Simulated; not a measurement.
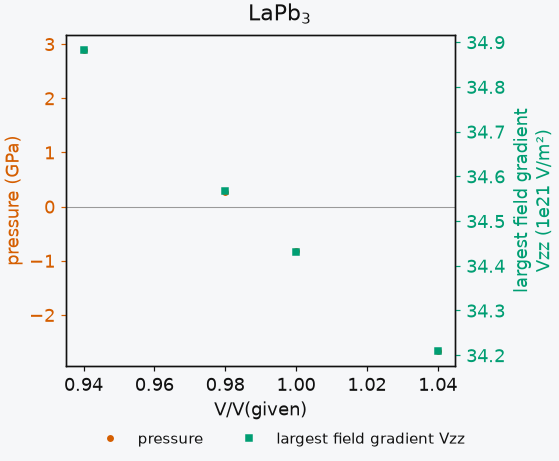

The figure shows the pressure and largest field gradient Vzz against V/V(given) for LaPb₃, space group Pm-3m (No. 221).

Cell as given: a = 4.906 Å, b = 4.906 Å, c = 4.906 Å, α = 90.00°, β = 90.00°, γ = 90.00°; 4 atoms.

Method: periodic Kohn-Sham DFT of a crystal at fixed atoms, scaled to the stated factor times the given cell; pressure positive in compression. Level: PBEsol, no spin-orbit coupling.

- method: all-electron PAW
- relativity: scalar
- k mesh: 7×7×7
- occupations: Fermi–Dirac
- smearing width: 0.05 eV
- nucleus: Gaussian

V(given) is 29.52 Å³/atom.

The point at V/V(given) 1.01 is left out of the plot. What does the calculation give there?

| V/V(given) | pressure (GPa) | largest field gradient Vzz (1e21 V/m²) |
| --- | --- | --- |
| 1.01 | −1.327 | 34.370 |

Caveats: field gradient without spin-orbit coupling on heavy atoms; no gap: field gradients move with the k mesh; no spin-orbit coupling on heavy atoms.

Run times: 5 timed runs behind this (inputs of 4 atoms) took 14 to 34 s of wall time each (median 15 s), on one thread of Arm Neoverse V1. Launch command: `dft run input.yaml --threads 1 --pin off --max-ram 4096MiB --backend cpu --events-out ev --progress --plain --runs-dir out`. The hosts were shared, and the program was a development build.
